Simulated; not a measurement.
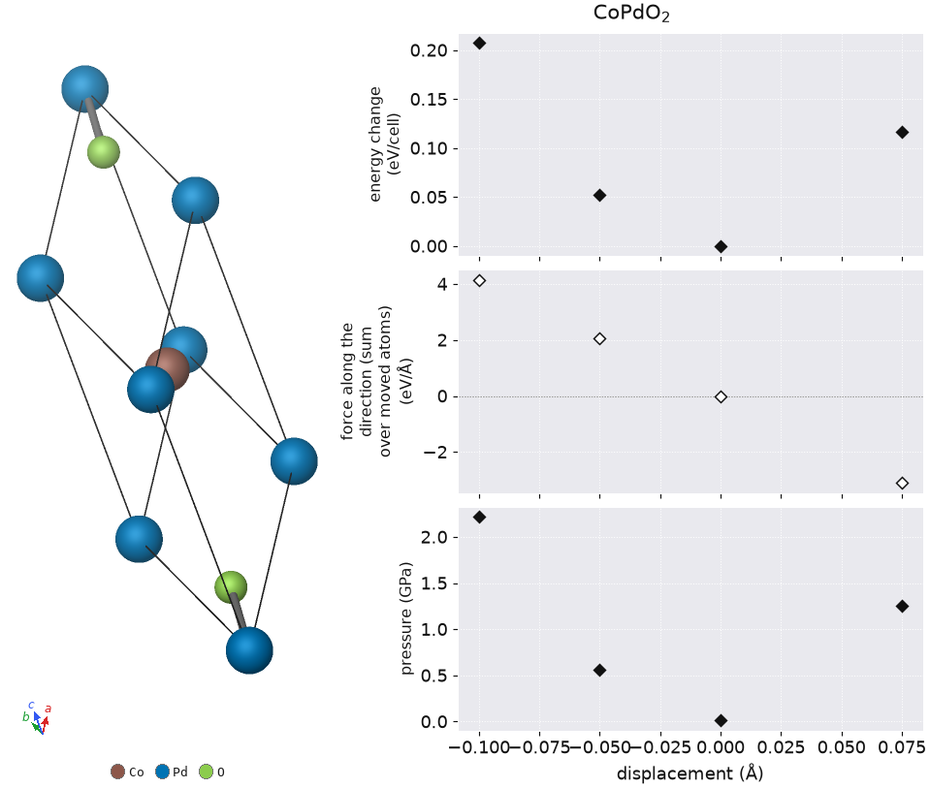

Plotted: energy change, force along the direction (sum over moved atoms) and pressure against displacement for CoPdO₂, space group R-3m (No. 166). The cell is drawn beside the plot.

Starting cell:
```
CELL_PARAMETERS angstrom
1.40747 0.81260 5.87416
-1.40747 0.81260 5.87416
0.00000 -1.62520 5.87416
ATOMIC_POSITIONS crystal
Co 0.50000 0.50000 0.50000
Pd 0.00000 0.00000 0.00000
O 0.11257 0.11257 0.11257
O 0.88743 0.88743 0.88743
```

How it was computed, with an electronic-structure code: all atoms of one element of a crystal moved along a line, all else fixed, by plane-wave density functional theory with PAW datasets, free energies less that of the undisturbed cell, pressure positive in compression; scalar-relativistic. Level: PBEsol, no spin polarisation.

wave cutoff 420 eV; k mesh 18×18×18; occupations Gaussian; smearing width 0.15 eV; k shift (0, 0, 0) (mesh steps); start relaxed; moved element O; direction (0, −0.6487, 0.761) (Cartesian unit vector).

Is the starting structure at a minimum along this coordinate?

Yes: the energy rises on both sides of the starting structure, which is therefore a minimum along this path.

How does the force along the direction (sum over moved atoms) vary with displacement?

It falls from 4.15 eV/Å at displacement −0.100 Å to −3.11 eV/Å at 0.075 Å, and changes sign near 0.000 Å.

Read off the course of the pressure.

It goes from 2.216 GPa at displacement −0.100 Å to 1.252 GPa at 0.075 Å, not monotonically, with a low of 0.014 GPa at 0.000 Å.

Limits of the calculation: no spin polarisation, a magnetic state may lie lower.

Timing: 4 of the runs behind this (PBEsol single point; inputs of 4 atoms) needed 21 to 73 s of wall time each, on one thread of Intel Xeon 6975P-C (Granite Rapids). Launch command: `dft run input.yaml --threads 1 --pin off --max-ram 2560MiB --backend cpu --events-out ev --progress --plain --runs-dir out`. The hosts were shared with other jobs. The program was a development build.
